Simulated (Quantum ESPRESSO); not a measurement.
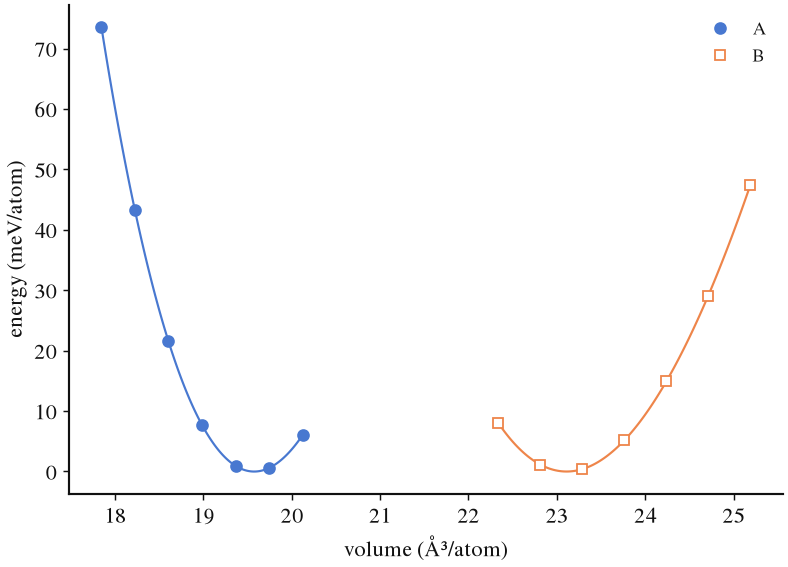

The figure compares two calculations of the energy against volume, each curve from its own zero. The first is for ZrS₂, space group P-3m1 (No. 164).

The cell holds 3 atoms.

Computed with Quantum ESPRESSO 7.5: plane-wave DFT, no spin polarisation; energies at scaled volumes of the given cell, shape and fractions fixed, counted from the fit's minimum, third-order Birch-Murnaghan fit. Level: PBEsol.

```json
{"setting": "k mesh", "value": "8×8×5"}
{"setting": "occupations", "value": "Fermi–Dirac"}
{"setting": "smearing width", "value": "0.05 eV"}
{"setting": "potentials", "value": "PseudoDojo 0.4.1 SR PBEsol standard"}
{"setting": "wave cutoff", "value": "898 eV"}
{"setting": "density cutoff", "value": "3592 eV"}
```

In the second, Zr is replaced by Ta on all its sites, which gives TaS₂ in the same structure. The second calculation uses wave cutoff 789.13 eV and k mesh 9×9×5.

Q: Which of A and B is the second calculation, and what did the change do?

A: A. The equilibrium volume falls from 23.11 to 19.57 Å³/atom (−15 %) and the bulk modulus rises from 94.0 to 131.9 GPa (+40 %).

For both, limits of the calculation: the atomic fractions, and in a volume scan the shape, are frozen while scaling, which makes layered, chain and framework solids too stiff.

V0 and the bulk modulus come from third-order Birch–Murnaghan fits.

Run times: of two timed runs behind this (PBEsol equation of state; inputs of 3 atoms), the shorter took 4.4 min of wall time and the longer 4.8 min, on one thread of Arm Neoverse V1 or Intel Xeon Platinum 8488C (Sapphire Rapids). Launch command: `OMP_NUM_THREADS=1 pw.x -in pw.in > pw.out`. The hosts were shared with other jobs.
